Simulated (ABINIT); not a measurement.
**Geometry relaxation, with input and output: V (part 1 of 3)**

V (P6₃/mmc, 2 atoms in the cell), computed with Kohn-Sham DFT of a periodic cell, PBEsol, JTH PAW PBE v2.0, spin-polarised (ABINIT 10.8.3).

The structure derives from a Materials Project entry.

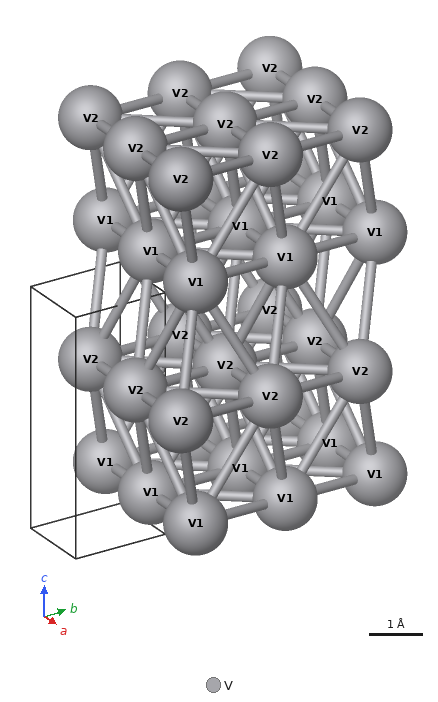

**Figure 1.** The input geometry (ball-and-stick view of the cell of the calculation, repeated 3 × 3 × 2, seen slightly off an axis; atoms are numbered from 1 in the order of the input). An atom can appear more than once, as a periodic image. Near neighbours in the periodic cell (some may lie outside the picture): V has 12 V at 2.60 to 2.80 Å.

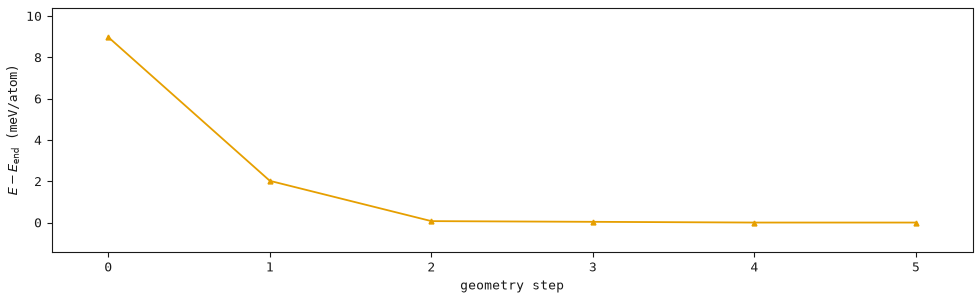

**Figure 2.** Progress of the relaxation, step by step (steps are counted from 0).

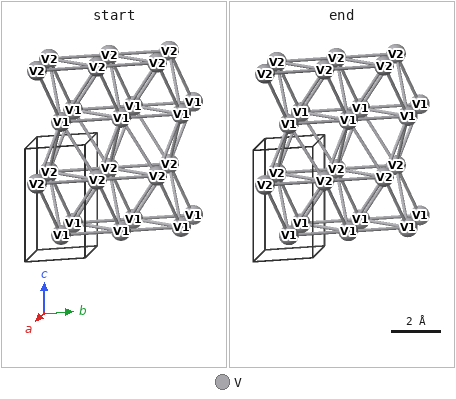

**Figure 3.** Before (left) and after (right) the relaxation, at one scale (ball-and-stick view of the cell of the calculation, repeated 2 × 3 × 2, seen slightly off an axis). After 5 geometry steps the energy has fallen by 9.0 meV per atom. All forces vanish by symmetry, so only the cell relaxes. No atom moves by more than 0.005 Å relative to the cell. The volume changes by −3.3 %, with a = b 2.604 → 2.581 Å (−0.9 %), c 4.723 → 4.648 Å (−1.6 %). Among the contacts that change: V1–V2 2.800 → 2.761 Å, V1–V1 2.604 → 2.581 Å. The space group stays P6_3/mmc (No. 194). (Atoms are counted from 1 in the order of the input.)

These pictures come from the run below.

**Input**
```
# Pseudopotentials
pp_dirpath "./"
pseudos "V.GGA_PBE-JTH.xml"

# Structure
acell 3*1.0 Angstrom
rprim
     2.6042941027     0.0000000000     0.0000000000
    -1.3021470513     2.2553848518     0.0000000000
     0.0000000000     0.0000000000     4.7233360000
ntypat 1
znucl 23
natom 2
typat 1 1
xred
     0.3333333333     0.6666666667     0.2500000000
     0.6666666667     0.3333333333     0.7500000000
chkprim 0
chksymtnons 0
tolsym 1.0e-6

# Plane-wave basis
ecut 15.0
pawecutdg 30.0
pawxcdev 0

# k points
kptopt 1
ngkpt 8 8 4
nshiftk 1
shiftk 0.0 0.0 0.0

# Exchange and correlation
ixc -116133

# Bands and occupations
nband 18
occopt 3
tsmear 0.00183747

# Spin
nsppol 2
spinat
     0.0000000000     0.0000000000     2.0000000000
     0.0000000000     0.0000000000     2.0000000000

# SCF cycle
nstep 100
tolvrs 1.0e-9

# Output
iomode 3
prtwf 0
prtden 0
prteig 0
prtebands 0
enunit 1

# Relaxation
ionmov 22
ntime 60
tolmxf 5.0e-5
optcell 2
dilatmx 1.08
ecutsm 0.5
```

Launched with:
```bash
abinit run.abi > log 2>&1
```

**Log**
```
.Version 10.8.3 of ABINIT
 Symmetries : space group P6_3/m m c (#194); Bravais hP (primitive hexag.)
================================================================================
 Values of the parameters that define the memory need of the present run
     intxc =       0    ionmov =      22      iscf =      17    lmnmax =      18
     lnmax =       6     mgfft =      36  mpssoang =       3    mqgrid =    3001
     natom =       2  nloc_mem =       2    nspden =       2   nspinor =       1
    nsppol =       2      nsym =      24    n1xccc =       1    ntypat =       1
    occopt =       3   xclevel =       2
       mpw =         674          nfft =       14400          nkpt =          30
 PAW method is used; the additional fine FFT grid is defined by:
   mgfftf=        48    nfftf =     43200
================================================================================
================================================================================

--------------------------------------------------------------------------------
------------- Echo of variables that govern the present computation ------------
--------------------------------------------------------------------------------
 -outvars: echo values of preprocessed input variables --------
            acell      1.8897261259E+00  1.8897261259E+00  1.8897261259E+00 Bohr
              amu      5.09415000E+01
          chkprim           0
      chksymtnons           0
          dilatmx      1.08000000E+00
             ecut      1.50000000E+01 Hartree
           ecutsm      5.00000000E-01 Hartree
           enunit           1
           ionmov          22
              ixc     -116133
         kptrlatt        8    0    0      0    8    0      0    0    4
          kptrlen      3.57032458E+01
            natom           2
            nband          18
            ngfft          20      20      36
          ngfftdg          30      30      48
             nkpt          30
           nspden           2
           nsppol           2
            nstep         100
             nsym          24
            ntime          60
           ntypat           1
           occopt           3
          optcell           2
        pawecutdg      3.00000000E+01 Hartree
         pawxcdev           0
           prtden           0
        prtebands           0
           prteig           0
            prtwf           0
            rprim      2.6042941027E+00  0.0000000000E+00  0.0000000000E+00
                      -1.3021470513E+00  2.2553848518E+00  0.0000000000E+00
                       0.0000000000E+00  0.0000000000E+00  4.7233360000E+00
          spgroup         194
           spinat      0.0000000000E+00  0.0000000000E+00  2.0000000000E+00
                       0.0000000000E+00  0.0000000000E+00  2.0000000000E+00
           tolsym      1.00000000E-06
           tolvrs      1.00000000E-09
           tsmear      1.83747000E-03 Hartree
            typat      1  1
           useylm           1
           xangst      3.3333270662E-11  1.5035899012E+00  1.1808340000E+00
                       1.3021470514E+00  7.5179495060E-01  3.5425020000E+00
            xcart      6.2990752432E-11  2.8413731189E+00  2.2314528602E+00
                       2.4607013027E+00  1.4206865595E+00  6.6943585805E+00
             xred      3.3333333333E-01  6.6666666667E-01  2.5000000000E-01
                       6.6666666667E-01  3.3333333333E-01  7.5000000000E-01
            znucl       23.00000

================================================================================

 chkinp: Checking input parameters for consistency.

================================================================================
== DATASET  1 ==================================================================

--- !DatasetInfo
iteration_state: {dtset: 1, }
dimensions: {natom: 2, nkpt: 30, mband: 18, nsppol: 2, nspinor: 1, nspden: 2, mpw: 674, }
cutoff_energies: {ecut:  15.0, pawecutdg:  30.0, }
electrons: {nelect:   2.60000000E+01, charge:   0.00000000E+00, occopt:   3.00000000E+00, tsmear:   1.83747000E-03, }
meta: {optdriver: 0, ionmov: 22, optcell: 2, iscf: 17, paral_kgb: 0, }
...

 Real(R)+Recip(G) space primitive vectors, cartesian coordinates (Bohr,Bohr^-1):
 R(1)=  4.9214026  0.0000000  0.0000000  G(1)=  0.2031941  0.1173142  0.0000000
 R(2)= -2.4607013  4.2620597  0.0000000  G(2)=  0.0000000  0.2346283  0.0000000
 R(3)=  0.0000000  0.0000000  8.9258114  G(3)=  0.0000000  0.0000000  0.1120346
 Unit cell volume ucvol=  1.8722168E+02 bohr^3
 Angles (23,13,12)=  9.00000000E+01  9.00000000E+01  1.20000000E+02 degrees

 Coarse grid specifications (used for wave-functions):

 getcut: wavevector=  0.0000  0.0000  0.0000  ngfft=  20  20  36
         ecut(hartree)=     17.496   => boxcut(ratio)=   2.14200

 Fine grid specifications (used for densities):

 getcut: wavevector=  0.0000  0.0000  0.0000  ngfft=  30  30  48
         ecut(hartree)=     34.992   => boxcut(ratio)=   2.01950

--- Pseudopotential description ------------------------------------------------
- pspini: atom type   1  psp file is ./V.GGA_PBE-JTH.xml
 Pseudopotential format is: paw10
 basis_size (lnmax)=  6 (lmn_size= 18), orbitals=   0   0   1   1   2   2
 Spheres core radius: rc_sph= 2.21062609
 Shapefunction is BESSEL type: shapef(r,l)=aa(1,l)*jl(q(1,l)*r)+aa(2,l)*jl(q(2,l)*r)
 Radius for shape functions =  2.01138968
 Compensation charge density is not taken into account in XC energy/potential

   1.15646887E+03                                ecore*ucvol(ha*bohr**3)
--------------------------------------------------------------------------------

================================================================================

=== [ionmov=22] Limited-memory Broyden-Fletcher-Goldfarb-Shanno method
================================================================================

--- Iteration: ( 1/60) Internal Cycle: (1/1)
--------------------------------------------------------------------------------

---SELF-CONSISTENT-FIELD CONVERGENCE--------------------------------------------

--- !BeginCycle
iteration_state: {dtset: 1, itime: 1, icycle: 1, }
solver: {iscf: 17, nstep: 100, nline: 4, wfoptalg: 10, }
tolerances: {tolvrs: 1.00E-09, }
...

     iter   Etot(hartree)      deltaE(h)  residm     nres2   difmagsph maxmagsph
 ETOT  1  -143.75115063689    -1.438E+02 9.443E-01 2.438E+01 7.703E-01 7.703E-01
 ETOT  2  -143.99605110389    -2.449E-01 2.015E-02 3.291E+00 1.899E-01 5.805E-01
 ETOT  3  -144.00317716629    -7.126E-03 5.344E-03 3.622E+00 2.674E-01 3.130E-01
 ETOT  4  -144.00516420956    -1.987E-03 1.498E-03 1.328E-01 2.476E-01 6.539E-02
 ETOT  5  -144.00630174161    -1.138E-03 9.343E-04 6.505E-02 4.765E-02 1.774E-02
 ETOT  6  -144.00670947895    -4.077E-04 1.208E-03 2.252E-03 1.106E-02 2.881E-02
 ETOT  7  -144.00673085075    -2.137E-05 5.542E-04 3.385E-04 1.745E-02 1.136E-02
 ETOT  8  -144.00673691385    -6.063E-06 3.226E-04 1.357E-04 7.541E-03 3.820E-03
 ETOT  9  -144.00673755607    -6.422E-07 2.057E-04 1.743E-05 1.857E-03 1.963E-03
 ETOT 10  -144.00673764251    -8.645E-08 7.744E-05 2.308E-06 1.809E-03 1.540E-04
 ETOT 11  -144.00673764028     2.233E-09 1.392E-04 1.025E-07 3.382E-04 1.842E-04
 ETOT 12  -144.00673764125    -9.715E-10 4.645E-05 1.136E-08 1.626E-04 2.161E-05
 ETOT 13  -144.00673764156    -3.095E-10 9.941E-05 2.242E-09 1.715E-05 4.452E-06
 ETOT 14  -144.00673764159    -2.549E-11 2.969E-05 8.181E-11 3.878E-06 5.746E-07

 At SCF step   14       nres2   =  8.18E-11 < tolvrs=  1.00E-09 =>converged.

 Cartesian components of stress tensor (hartree/bohr^3)
  sigma(1 1)=  1.94097852E-04  sigma(3 2)=  0.00000000E+00
  sigma(2 2)=  1.94097854E-04  sigma(3 1)=  0.00000000E+00
  sigma(3 3)=  2.19352524E-04  sigma(2 1)= -7.35721180E-13

--- !ResultsGS
iteration_state: {dtset: 1, itime: 1, icycle: 1, }
comment   : Summary of ground state results
lattice_vectors:
- [  4.9214026,   0.0000000,   0.0000000, ]
- [ -2.4607013,   4.2620597,   0.0000000, ]
- [  0.0000000,   0.0000000,   8.9258114, ]
lattice_lengths: [   4.92140,    4.92140,    8.92581, ]
lattice_angles: [ 90.000,  90.000, 120.000, ] # degrees, (23, 13, 12)
lattice_volume:   1.8722168E+02
convergence: {deltae: -2.549E-11, res2:  8.181E-11, residm:  2.969E-05, diffor: null, }
etotal    :  -1.44006738E+02
entropy   :   0.00000000E+00
fermie    :   3.69312694E-01
cartesian_stress_tensor: # hartree/bohr^3
- [  1.94097852E-04,  -7.35721180E-13,   0.00000000E+00, ]
- [ -7.35721180E-13,   1.94097854E-04,   0.00000000E+00, ]
- [  0.00000000E+00,   0.00000000E+00,   2.19352524E-04, ]
pressure_GPa:  -5.9582E+00
xred      :
- [  3.3333E-01,   6.6667E-01,   2.5000E-01,  V]
- [  6.6667E-01,   3.3333E-01,   7.5000E-01,  V]
cartesian_forces: # hartree/bohr
- [  1.36782409E-29,   3.94856804E-29,  -0.00000000E+00, ]
- [ -1.36782409E-29,  -3.94856804E-29,  -0.00000000E+00, ]
force_length_stats: {min:   4.17877163E-29, max:   4.17877163E-29, mean:   4.17877163E-29, }
...

 Integrated electronic and magnetization densities in atomic spheres:
 ------------------------------------------------------------------------------------------------------------
 Radius=ratsph(iatom), smearing ratsm=  0.0000. Diff(up-dn)=approximate z local magnetic moment.
    Atom    Radius    up_density   dn_density  Total(up+dn)  Diff(up-dn)
    1  V   2.21063     5.618483     5.618483     11.236966    -0.000001
    2  V   2.21063     5.618483     5.618483     11.236966    -0.000001
 ------------------------------------------------------------------------------------------------------------
  Sum:                11.236965    11.236966     22.473931    -0.000001
 Total magnetization (from the atomic spheres):               -0.000001
 Total magnetization (exact up - dn):                         -0.000002

---OUTPUT-----------------------------------------------------------------------

 Cartesian coordinates (xcart) [bohr]
  6.29907524322823E-11  2.84137311894874E+00  2.23145286016019E+00
  2.46070130274137E+00  1.42068655947437E+00  6.69435858048057E+00
 Reduced coordinates (xred)
  3.33333333333333E-01  6.66666666666666E-01  2.50000000000000E-01
  6.66666666666666E-01  3.33333333333333E-01  7.50000000000000E-01
 Cartesian forces (fcart) [Ha/bohr]; max,rms= 3.94857E-29 2.41261E-29 (free atoms)
  1.36782409357704E-29  3.94856804323588E-29 -0.00000000000000E+00
 -1.36782409357704E-29 -3.94856804323588E-29 -0.00000000000000E+00
 Gradient of E wrt nuclear positions in reduced coordinates (gred)
 -6.73161305788597E-29 -1.34632261157719E-28 -0.00000000000000E+00
  6.73161305788597E-29  1.34632261157719E-28  0.00000000000000E+00
 Scale of Primitive Cell (acell) [bohr]
  1.88972612590778E+00  1.88972612590778E+00  1.88972612590778E+00
 Real space primitive translations (rprimd) [bohr]
  4.92140260541975E+00  0.00000000000000E+00  0.00000000000000E+00
 -2.46070130261539E+00  4.26205967842311E+00  0.00000000000000E+00
  0.00000000000000E+00  0.00000000000000E+00  8.92581144064076E+00
 Unitary Cell Volume (ucvol) [Bohr^3]=  1.87221676302465E+02
 Angles (23,13,12)= [degrees]
  9.00000000000000E+01  9.00000000000000E+01  1.19999999999754E+02
 Lengths [Bohr]
  4.92140260541975E+00  4.92140260526745E+00  8.92581144064076E+00
 Stress tensor in cartesian coordinates (strten) [Ha/bohr^3]
  1.94097852159424E-04 -7.35721180419065E-13  0.00000000000000E+00
 -7.35721180419065E-13  1.94097854048773E-04  0.00000000000000E+00
  0.00000000000000E+00  0.00000000000000E+00  2.19352523686857E-04
 Total energy (etotal) [Ha]= -1.44006737641587E+02

--- Iteration: ( 2/60) Internal Cycle: (1/1)
--------------------------------------------------------------------------------

---SELF-CONSISTENT-FIELD CONVERGENCE--------------------------------------------

--- !BeginCycle
iteration_state: {dtset: 1, itime: 2, icycle: 1, }
solver: {iscf: 17, nstep: 100, nline: 4, wfoptalg: 10, }
tolerances: {tolvrs: 1.00E-09, }
...
```

Cost: the PBEsol cell relaxation behind this (2 atoms in its input) took 2.4 min on one thread of Arm Neoverse V1. The host was shared with other jobs.
